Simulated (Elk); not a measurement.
System: ZrSiTe.

The calculation's input:

```
tasks
  0
  33
  43
  53

xctype
  20

rgkmax
  10.0

gmaxvr
  20.0

lmaxapw
  10

lmaxo
  10

nrmtscf
  1.5

nxlo
  2

lorbcnd
  .true.

nempty
  8

epspot
  1e-06

epsengy
  1e-05

maxscl
  120

stype
  3

swidth
  0.001837466

tforce
  .true.

plot3d
  0 0 0
  1 0 0
  0 1 0
  0 0 1
  19 19 48

tshift
  .false.

sppath
  './'

avec
  6.97308939987 0.00000000000 0.00000000000
  0.00000000000 6.97308939987 0.00000000000
  0.00000000000 0.00000000000 18.06578175142

atoms
  3
  'Te.in'
  2
  0.5000000000 0.0000000000 0.3600000000   0.000 0.000 0.000
  0.0000000000 0.5000000000 0.6400000000   0.000 0.000 0.000
  'Zr.in'
  2
  0.5000000000 0.0000000000 0.7700000000   0.000 0.000 0.000
  0.0000000000 0.5000000000 0.2300000000   0.000 0.000 0.000
  'Si.in'
  2
  0.5000000000 0.5000000000 0.0000000000   0.000 0.000 0.000
  0.0000000000 0.0000000000 0.0000000000   0.000 0.000 0.000

ngridk
  7 7 3
```

Command:

```sh
OMP_NUM_THREADS=8 elk
```

Below, planes, directions and counts refer to the conventional cell (a = 3.69 Å, b = 3.69 Å, c = 9.56 Å, α = 90.00°, β = 90.00°, γ = 90.00°).

Space group P4/nmm; not relaxed (largest force 1.1 eV/Å).

Method: Kohn-Sham DFT of a periodic cell, PBE, APW+lo converged in Elk 11.2.3 (patched build).

### What will maps of the electron density and electron localisation function show?

Zr–Si (2.87 Å): ρ at the midpoint is about 0.27 e/Å³; the ELF peaks at about 0.75 in the valence shell of Si, 1.1 Å from its nucleus, and is about 0.40 at the midpoint.
Zr–Te (2.89 Å): ρ is about 0.33 e/Å³ halfway; the ELF peaks at about 0.65 in the valence shell of Te, 1.3 Å from its nucleus, and is about 0.50 at the midpoint.

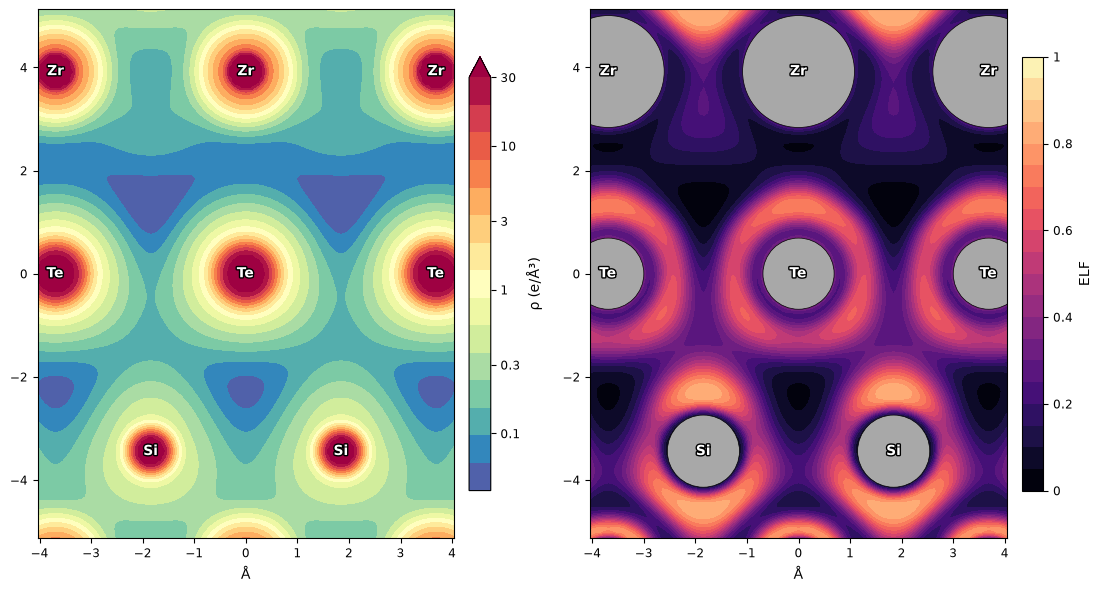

Computed electron density and electron localisation function on the (100) plane of the conventional cell, in this order. Grey discs cover the atomic cores in the ELF map. 

The calculation treats all electrons.

The PBE single point behind this (6 atoms in its input) took 8.4 min (wall time) on 8 threads of Arm Neoverse V2. The host was shared, so the time is rough.
